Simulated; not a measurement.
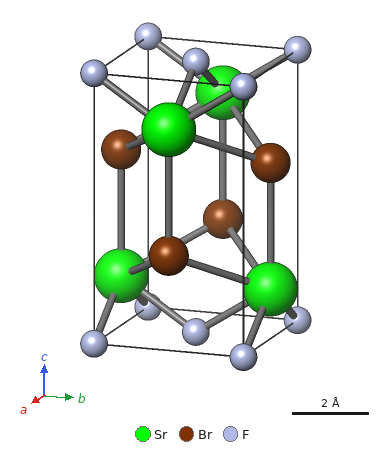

View slightly off an axis, drawn as a ball-and-stick model. One conventional unit cell is framed, with atoms on its boundary repeated.

Cell parameters: a = 4.22 Å, b = 4.22 Å, c = 7.41 Å, α = 90.00°, β = 90.00°, γ = 90.00°.

Question: Give the chemical formula.

Answer: SrBrF. The cell holds 2 Sr, 2 Br, 2 F, counting shared atoms by their share.

Question: What space-group symmetry does the structure have?

Answer: P4/nmm (No. 129), with Sr on 2c, Br on 2c and F on 2a.

Question: Structure type?

Answer: PbFCl type.

Question: What is the topology of the bonding, in broad terms?

Answer: The bonds build a three-dimensional framework.

The cell started as a structure listed in the Materials Project. Earlier steps of the study, as a rule a relaxation of our own, may have changed the cell and positions, so they can lie some per cent off the listed ones. It went into a calculation with the program.

At this level of theory the run's own cell isn't at rest (stretched, at -4 GPa), so its distances can differ from those at equilibrium, the more so the softer the solid.

Run time: the LDA single point behind this (6 atoms in its input) took 2.7 s of wall time on 4 threads of Intel Xeon Platinum 8259CL (Skylake/Cascade Lake), with a peak memory of 0.5 GiB. The host was shared, so the time is rough. The program was a development build.
